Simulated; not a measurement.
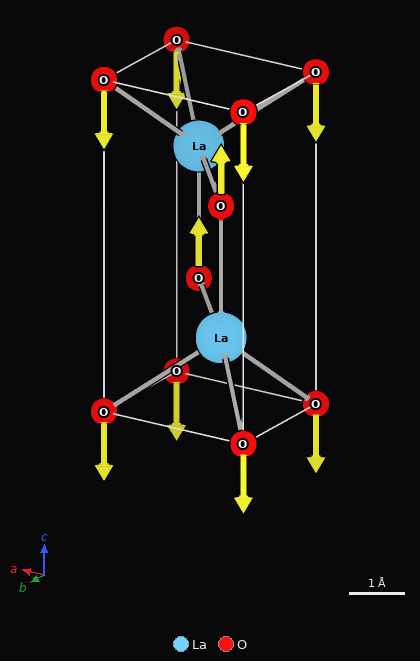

Lattice vibrations of solid La2O3, space group P-3m1 (No. 164), at the zone centre. The optical levels lie at 97 (×2), 164 (×2), 173, 181, 344 (×2), 379 (×2), 381, 426 cm⁻¹. One mode is drawn. The yellow arrows give the relative displacements of the atoms. The picture is a ball-and-stick view of the cell of the calculation, seen from a free direction.

Level of theory: DFT PBE, scalar-relativistic, plane waves, PAW. Settings: plane-wave cutoff 420 eV; k-point mesh 6 × 6 × 4; occupations fixed; no spin polarisation.

Frequencies are those without the non-analytic (LO–TO) term.

Which of these frequencies is the drawn mode's?

The level at 426 cm⁻¹. This is the A₂u mode, the highest optical level, infrared-active by symmetry. The La atoms hardly move; the O (1a) sublattice moves against the O (2d) sublattice, along c; it stretches the La–O bonds (2.46 Å); the kinetic energy is shared as O 99 %, La 1 %. Its infrared intensity is 2.4 (D/Å)²/amu.

Run time: the PBE phonon run behind this needed 4 min on one thread of Intel Xeon Platinum 8488C (Sapphire Rapids), with a peak memory of 0.87 GiB. The command was `dft run input.yaml --threads 1 --pin off --max-ram 2560MiB --backend cpu --events-out ev --progress --plain --runs-dir out`. The host was shared, and the program was a development build.
